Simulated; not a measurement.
Geometry relaxation of BP (part 2 of 3)

Continued. System: BP (slab, 16 atoms in the cell). Method: DFT PBEsol, scalar-relativistic, plane waves, PAW, no spin polarisation; cutoff 420 eV, 4×8×1 k-mesh, Gaussian smearing of 0.05 eV. The structure derives from an entry of the Crystallography Open Database. The input holds or restrains some coordinates. It belongs to a series of runs on one base structure; here: upper atoms moved at random (sigma 0.25 Å), then relaxed.

Geometry of the input (Å; fractional positions):
```
6.3925  0.0000  0.0000
0.0000  3.1962  0.0000
0.0000  0.0000  22.9103
P  0.5000  0.5000  0.3274
P  0.0000  0.5000  0.3274
B  0.2500  0.5000  0.3767
B  0.7500  0.5000  0.3767
P  0.7500  0.0000  0.4260
P  0.2500  0.0000  0.4260
B  0.5091  0.0061  0.4720
B  -0.0055  0.0171  0.4735
P  0.0026  0.5095  0.5244
P  0.5078  0.4890  0.5255
B  0.7581  0.5065  0.5724
B  0.2505  0.4916  0.5718
P  0.2524  -0.0340  0.6294
P  0.7415  0.0082  0.6301
B  0.0162  0.1172  0.6662
B  0.4870  -0.0649  0.6572
```

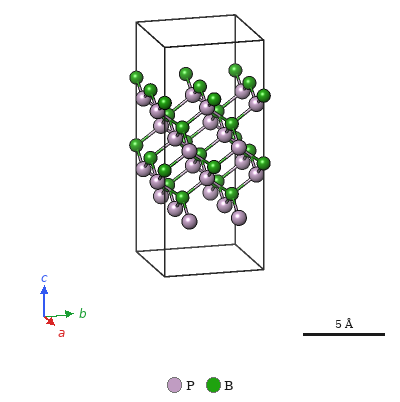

Fig. 1: The geometry at step 5 of the log (ball-and-stick view of the 1 × 2 repeat of the cell, with the vacuum cut short, seen slightly off an axis).

## Log, continued
```
SCF iter   1: F=—  HF=-7138.690620 eV  |F-HF|=—  |Δ(HF+E_count)|=         —  Δρ=3.80e-3  dr2=6.90e-2  ethr=1.76e-3  p=0.090 e·Å  D=3.49e-2 V/Å  ΔV_dip=-0.80 eV  dr2_dipole=3.69e-5  V_vac-E_F(+/−)=5.44/6.24 eV  ⟨swp⟩=4.1  Hψ=2008  notcnv=0  defer=153
efield: sawtooth ramp at fractional position 0.9768 (handed on by an earlier solve), width 0.0400; the density the first Hamiltonian is built on has a dipole p = 0.090 e·Å; the dipole correction subtracts the counter field D = 3.49e-2 V/Å, which shifts the + side's vacuum level by -0.80 eV against the − side's; the planar-averaged density in the ramp window peaks in size at 3.9e-7 e/Å³
preconditioner: auto → LDOS  [metal: Δε(μ)=0.032 eV  Ē_g=9.718 eV  σ=0.050 eV  W_gap=0.32  n_scr=40 (ndim 8)  ℏωp=13.7 eV  f_vac=0.504  D(μ)=9.84/eV (n_scr^D=40)  β→1.0]
SCF iter   2: F=—  HF=-7138.678279 eV  |F-HF|=—  |Δ(HF+E_count)|=   1.23e-2  Δρ=2.21e-3  dr2=2.95e-2  ethr=1.08e-4  p=0.091 e·Å  D=3.52e-2 V/Å  ΔV_dip=-0.81 eV  dr2_dipole=9.90e-4  V_vac-E_F(+/−)=5.44/6.25 eV  ⟨swp⟩=3.1  Hψ=1719  notcnv=0  defer=149
SCF iter   3: F=—  HF=-7138.672049 eV  |F-HF|=—  |Δ(HF+E_count)|=   6.23e-3  Δρ=2.73e-4  dr2=1.07e-3  ethr=4.60e-5  p=0.091 e·Å  D=3.51e-2 V/Å  ΔV_dip=-0.80 eV  dr2_dipole=1.16e-4  V_vac-E_F(+/−)=5.44/6.24 eV  ⟨swp⟩=2.0  Hψ=1212  notcnv=0  defer=149
SCF iter   4: F=—  HF=-7138.671987 eV  |F-HF|=—  |Δ(HF+E_count)|=   6.18e-5  Δρ=1.31e-4  dr2=1.92e-4  ethr=1.67e-6  p=0.091 e·Å  D=3.51e-2 V/Å  ΔV_dip=-0.80 eV  dr2_dipole=1.23e-5  V_vac-E_F(+/−)=5.44/6.24 eV  ⟨swp⟩=2.1  Hψ=1278  notcnv=0  defer=149
SCF iter   5: F=—  HF=-7138.671982 eV  |F-HF|=—  |Δ(HF+E_count)|=   5.40e-6  Δρ=5.80e-5  dr2=4.25e-5  ethr=3.00e-7  p=0.091 e·Å  D=3.51e-2 V/Å  ΔV_dip=-0.80 eV  dr2_dipole=1.24e-7  V_vac-E_F(+/−)=5.43/6.24 eV  ⟨swp⟩=2.0  Hψ=1092  notcnv=0  defer=149
SCF iter   6: F=—  HF=-7138.671984 eV  |F-HF|=—  |Δ(HF+E_count)|=   1.81e-6  Δρ=3.17e-5  dr2=1.80e-5  ethr=2.03e-8  p=0.091 e·Å  D=3.52e-2 V/Å  ΔV_dip=-0.81 eV  dr2_dipole=1.54e-7  V_vac-E_F(+/−)=5.43/6.24 eV  ⟨swp⟩=25.3  Hψ=10018  notcnv=0
SCF iter   7: F=-7138.671981 eV  HF=-7138.671984 eV  |F-HF|=2.64e-6  |Δ(HF+E_count)|=   5.10e-8  Δρ=1.59e-5  dr2=3.85e-6  ethr=2.03e-8  p=0.091 e·Å  D=3.52e-2 V/Å  ΔV_dip=-0.81 eV  dr2_dipole=9.69e-8  V_vac-E_F(+/−)=5.43/6.24 eV  ⟨swp⟩=15.2  Hψ=8007  notcnv=0
SCF 4 converged in 7 iterations: F = -7138.671981 eV  dr2 = 3.85e-6
  greatest PAW one-centre occupation: 0.809 electrons in one spin orbital (limit 2), on the P atom at site 1 (counted from 0), in its partial waves of l = 0
relax step   4: F+E_penalty+E_count = -7138.67198111 eV  Δ(F+E_penalty+E_count) = -1.861e-2 eV  max|allowed force component| = 4.502e-2 eV/Å  Δτ_max = 0.1169 Å  (7 SCF iters, dr2 threshold 1.30e-5 eV, accepted)
SCF iter   1: F=—  HF=-7138.673190 eV  |F-HF|=—  |Δ(HF+E_count)|=         —  Δρ=8.86e-4  dr2=3.33e-3  ethr=5.91e-5  p=0.091 e·Å  D=3.52e-2 V/Å  ΔV_dip=-0.81 eV  dr2_dipole=3.75e-5  V_vac-E_F(+/−)=5.43/6.24 eV  ⟨swp⟩=3.0  Hψ=1913  notcnv=0  defer=151
efield: sawtooth ramp at fractional position 0.9768 (handed on by an earlier solve), width 0.0400; the density the first Hamiltonian is built on has a dipole p = 0.091 e·Å; the dipole correction subtracts the counter field D = 3.52e-2 V/Å, which shifts the + side's vacuum level by -0.81 eV against the − side's; the planar-averaged density in the ramp window peaks in size at 1.8e-7 e/Å³
preconditioner: auto → LDOS  [metal: Δε(μ)=0.010 eV  Ē_g=9.718 eV  σ=0.050 eV  W_gap=0.11  n_scr=40 (ndim 8)  ℏωp=13.7 eV  f_vac=0.504  D(μ)=9.96/eV (n_scr^D=40)  β→1.0]
SCF iter   2: F=—  HF=-7138.672574 eV  |F-HF|=—  |Δ(HF+E_count)|=   6.17e-4  Δρ=4.85e-4  dr2=1.31e-3  ethr=5.21e-6  p=0.091 e·Å  D=3.51e-2 V/Å  ΔV_dip=-0.80 eV  dr2_dipole=6.49e-5  V_vac-E_F(+/−)=5.44/6.24 eV  ⟨swp⟩=2.3  Hψ=1477  notcnv=0  defer=151
SCF iter   3: F=—  HF=-7138.672349 eV  |F-HF|=—  |Δ(HF+E_count)|=   2.25e-4  Δρ=8.19e-5  dr2=8.88e-5  ethr=2.05e-6  p=0.091 e·Å  D=3.51e-2 V/Å  ΔV_dip=-0.80 eV  dr2_dipole=1.15e-6  V_vac-E_F(+/−)=5.44/6.24 eV  ⟨swp⟩=2.2  Hψ=1081  notcnv=0  defer=151
SCF iter   4: F=—  HF=-7138.672339 eV  |F-HF|=—  |Δ(HF+E_count)|=   1.01e-5  Δρ=4.04e-5  dr2=3.24e-5  ethr=1.39e-7  p=0.090 e·Å  D=3.50e-2 V/Å  ΔV_dip=-0.80 eV  dr2_dipole=3.52e-6  V_vac-E_F(+/−)=5.44/6.24 eV  ⟨swp⟩=2.2  Hψ=1111  notcnv=0  defer=151
SCF iter   5: F=—  HF=-7138.672337 eV  |F-HF|=—  |Δ(HF+E_count)|=   1.62e-6  Δρ=2.30e-5  dr2=1.32e-5  ethr=5.07e-8  p=0.090 e·Å  D=3.49e-2 V/Å  ΔV_dip=-0.80 eV  dr2_dipole=2.74e-6  V_vac-E_F(+/−)=5.44/6.24 eV  ⟨swp⟩=1.4  Hψ=866  notcnv=0  defer=151
SCF iter   6: F=—  HF=-7138.672337 eV  |F-HF|=—  |Δ(HF+E_count)|=   1.90e-7  Δρ=1.41e-5  dr2=4.43e-6  ethr=2.06e-8  p=0.090 e·Å  D=3.49e-2 V/Å  ΔV_dip=-0.80 eV  dr2_dipole=6.77e-7  V_vac-E_F(+/−)=5.44/6.24 eV  ⟨swp⟩=2.6  Hψ=1103  notcnv=0  defer=151
SCF iter   7: F=—  HF=-7138.672336 eV  |F-HF|=—  |Δ(HF+E_count)|=   3.62e-7  Δρ=4.66e-6  dr2=6.16e-7  ethr=6.92e-9  p=0.090 e·Å  D=3.50e-2 V/Å  ΔV_dip=-0.80 eV  dr2_dipole=6.74e-8  V_vac-E_F(+/−)=5.44/6.24 eV  ⟨swp⟩=2.0  Hψ=1057  notcnv=0  defer=151
SCF iter   8: F=—  HF=-7138.672336 eV  |F-HF|=—  |Δ(HF+E_count)|=   6.02e-9  Δρ=2.28e-6  dr2=1.34e-7  ethr=9.63e-10  p=0.090 e·Å  D=3.50e-2 V/Å  ΔV_dip=-0.80 eV  dr2_dipole=3.28e-9  V_vac-E_F(+/−)=5.44/6.24 eV  ⟨swp⟩=2.1  Hψ=1129  notcnv=0  defer=151
SCF iter   9: F=-7138.672336 eV  HF=-7138.672336 eV  |F-HF|=2.38e-10  |Δ(HF+E_count)|=   7.28e-9  Δρ=1.08e-6  dr2=1.99e-8  ethr=1.56e-10  p=0.090 e·Å  D=3.50e-2 V/Å  ΔV_dip=-0.80 eV  dr2_dipole=1.24e-11  V_vac-E_F(+/−)=5.44/6.24 eV  ⟨swp⟩=19.2  Hψ=7730  notcnv=0
SCF 5 converged in 9 iterations: F = -7138.672336 eV  dr2 = 1.99e-8
relax step   5: F+E_penalty+E_count = -7138.67233636 eV  Δ(F+E_penalty+E_count) = -3.552e-4 eV  max|allowed force component| = 1.343e-2 eV/Å  Δτ_max = 0.0251 Å  (9 SCF iters, accepted)
```

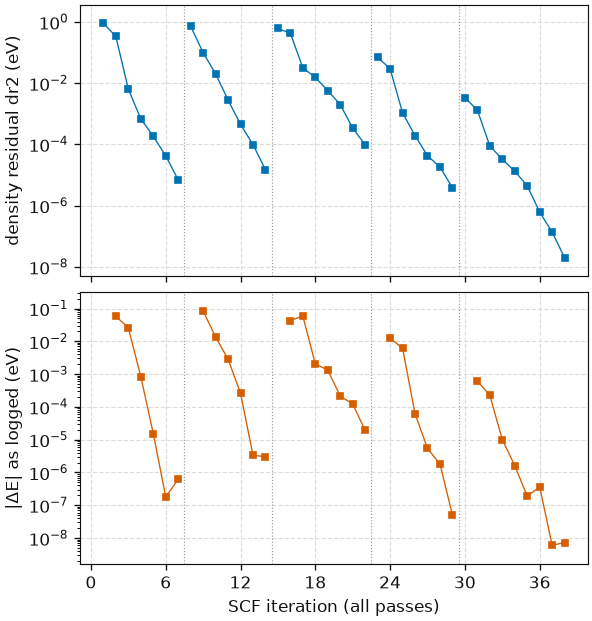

Fig. 2: Convergence of the self-consistent field: density residual dr2 and size of the energy change against the SCF iteration. The dotted lines part the SCF passes of the relaxation: geometry steps, rejected trials and re-solves on a re-selected basis. The 5 passes take 7 to 9 iterations each, 38 in all.

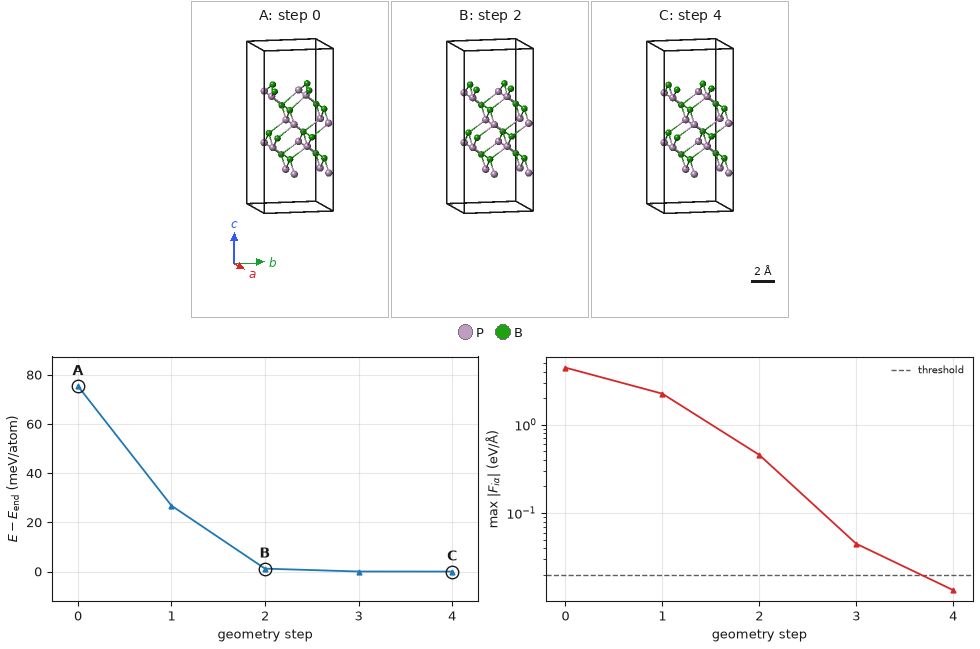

Fig. 3: Frames of the restrained relaxation (ball-and-stick view of the 1 × 2 repeat of the cell, with the vacuum cut short (origin shifted), seen slightly off an axis) above the curves, on which the letters mark them (the first geometry is step 0 here and step 1 in the log).

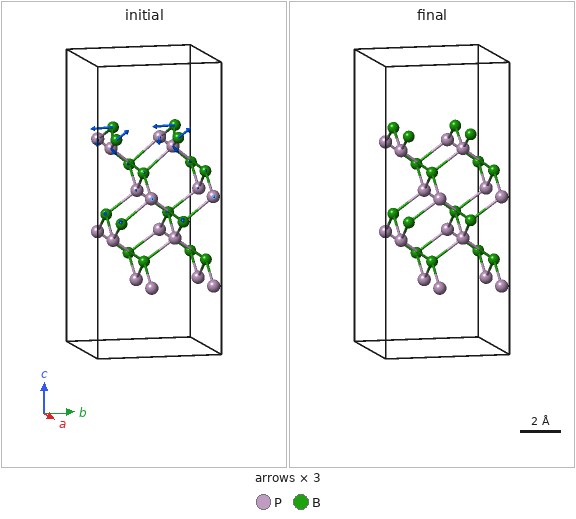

Fig. 4: Before (left) and after (right) the restrained relaxation, at one scale (ball-and-stick view of the 1 × 2 repeat of the cell, with the vacuum cut short (origin shifted), seen slightly off an axis). The blue arrows give the displacements, magnified 3 times. The energy falls by 75.4 meV per atom in 4 geometry steps. Largest force component left free by the constraints: 4.4 eV/Å at the start, 0.013 eV/Å at the end. The largest move is that of B15, 0.38 Å. Largest moves by element: B 0.38 Å, P 0.17 Å. The cell stays as it was. Distances before and after: P13–B16 1.632 → 1.852 Å, B12–P13 2.137 → 1.978 Å, P14–B15 1.972 → 1.852 Å, B11–P14 2.080 → 1.978 Å. Among the angles that change: P13–B16–P14 134.8° → 119.2°, B15–P14–B16 134.4° → 119.2°, B12–P13–B15 120.4° → 107.4°. (Atoms are counted from 1 in the order of the input.)

```
WARN: The output density's exchange-correlation potential varies sharply where the density is thin. Do not read a vacuum level from v_tot or v_xc, or from such a field of the output density. On a cell that repeats whose density bears no net charge and no dipole along the vacuum's axis use v_es (v_loc + v_h of the components); under efield.dipole_correction with no amplitude use v_es + v_field, which holds any external_charges[].barrier, or the levels of the report's work_function block, which leave it out; under a non-zero efield.amplitude the vacuum is tilted and has no level; on a cell that repeats and bears such a dipole with no correction it is tilted too, and efield.dipole_correction with no amplitude gives each side of its ramp a level where efield: is served; in a cell that repeats whose density bears a net charge (total_charge, or a fill off its count) it is curved and has none; of a slab under crystal.periodic whose density bears no net charge use v_es, which has a level on each side, short of where the two are joined; of another it falls or rises all the way out and has none; of a slab beside external_charges read slab_vacuum_level instead, which it has where they leave it neutral. The grid or the basis barely resolves most such structure, and the values can differ between equally converged runs; as a rule a tighter scf.convergence.dr2_threshold does not remove it. Where the density itself ripples (under the LDA too) a higher basis.ecutwfc lessens it. The files hold the spikes' plane waves up to the density's cutoff. Files: v_tot_of_output_density and the like, and their columns of v_z.tsv (output.write_potential); v_xc_of_output_density and the like, and their columns of v_comp_z.tsv (output.write_potential_components). Measured: with its Gaussian average of σ = 0.25 Å subtracted twice, the exchange-correlation potential is over 0.1 eV at 4 of the grid points where the equally averaged density (valence and model cores) is under 1e-3 e/Å³, and 0.107 eV at the most among them, at an averaged density of 3.8e-8 e/Å³. See output.write_potential in the manual, Limitations
SCF converged after 9 iterations
Free energy (F): -7138.672336 eV
Harris-Foulkes:  -7138.672336 eV  (|F-HF|=2.38e-10)
Internal energy: -7138.659823 eV  (E = F + TS)
E sigma→0 (E₀):  -7138.666079 eV
Entropy (-TS):   -0.012514 eV (-0.782 meV/atom)
Fermi energy:    0.161175 eV
Dipole field:    D = 0.034969 V/Å  (p = 0.090462 e·Å, saw-weighted, corrected)
Work function:   Φ+ = 5.4369 eV   Φ− = 6.2381 eV
Levels:          The Fermi level and band energies are counted from a zero that moves with the ramp; work functions are not
--- Per-component energies (eV) ---
  E_band       = -380.807983
  E_kinetic    = 949.715036
  E_local      = -25984.954231  (includes V_loc(G=0)·N_el)
  E_nonlocal   = 365.775827
  E_hartree    = 12579.231292
  E_xc         = -741.728165
  E_vxc        = -787.329207  (∫ρ·V_xc dr)
  E_paw        = -5036.755436  (= ΣΔE_a)
  E_vpaw       = -82.655792  (= ΣTr[D̂ρ^β])
  E_aug_tail   = 0.000003  (compensation charges beyond the density's cutoff)
  E_efield     = 0.001582  (sawtooth field / dipole correction)
  E_vefield    = 0.191848  (∫n·V_field dr)
  E_ewald      = 10729.567814
  E_core_change = 0.486456  (= ΣΔE_core)
  E_smearing   = -0.012514  (= −TS)
  E_closure    = 0.000000  (closes the sum)
  Σ components = -7138.672336   (vs F -7138.672336, Δ=0.00e0)
--- Forces (eV/Å), atoms counted from 1 ---
  atom   1  P     -0.00001460     0.00017434    -0.06893785
  atom   2  P      0.00002142    -0.00007057    -0.06854154
  atom   3  B      0.00017636     0.00003128     0.05829022
  atom   4  B     -0.00015567     0.00003116     0.05834889
  atom   5  P      0.00106986     0.00057357     0.01039365
  atom   6  P     -0.00068962     0.00062539     0.00977931
  atom   7  B      0.00006748    -0.00035589    -0.00007876
  atom   8  B     -0.00025441    -0.00013042    -0.00029058
  atom   9  P     -0.00043626    -0.00029580    -0.01342772
  atom  10  P      0.00039641    -0.00031267    -0.01328469
  atom  11  B     -0.00052947     0.00045792    -0.00250255
  atom  12  B      0.00049712     0.00054308    -0.00149306
  atom  13  P     -0.00241541    -0.00030706     0.00979506
  atom  14  P      0.00194009    -0.00068328     0.01157656
  atom  15  B      0.00036035    -0.00208516     0.00576853
  atom  16  B     -0.00003522     0.00179669     0.00457308
  max |Σ_I F_I| component: 3.15e-5 eV/Å
--- Band table (eV; the first three rows and the last of 18) ---
  k-point 0: bands = ["-15.1942", "-14.1136", "-12.6137", "-12.5972", "-12.4528", "-11.9962", "-10.5344", "-9.9770", "-9.0099", "-8.4101", "-7.4037", "-7.1137", "-6.7859", "-4.8439", "-4.1186", "-4.0418", "-3.8321", "-3.7448", "-3.0760", "-2.6825", "-2.3528", "-2.3463", "-1.8613", "-1.8121", "-1.7570", "-1.3366", "-1.2554", "-1.2034", "-0.3794", "-0.2563", "-0.1184", "0.3102", "1.5988", "1.7981", "2.1376", "2.8216", "2.8369", "2.8948", "3.0604", "3.1703", "3.8729", "4.0273", "4.1431", "4.4004", "4.6486", "4.8991", "5.0509", "5.2248"]
```

Time and hardware: the PBEsol relaxation behind this (16 atoms in its input) took 68 s of wall time on 2 threads of Intel Xeon 6975P-C (Granite Rapids), with a peak memory of 0.88 GiB. Launch command: `dft run input.yaml --threads 2 --pin off --max-ram 5120MiB --backend cpu --events-out ev --progress --plain --runs-dir out`. The host was shared, and the program was a development build.
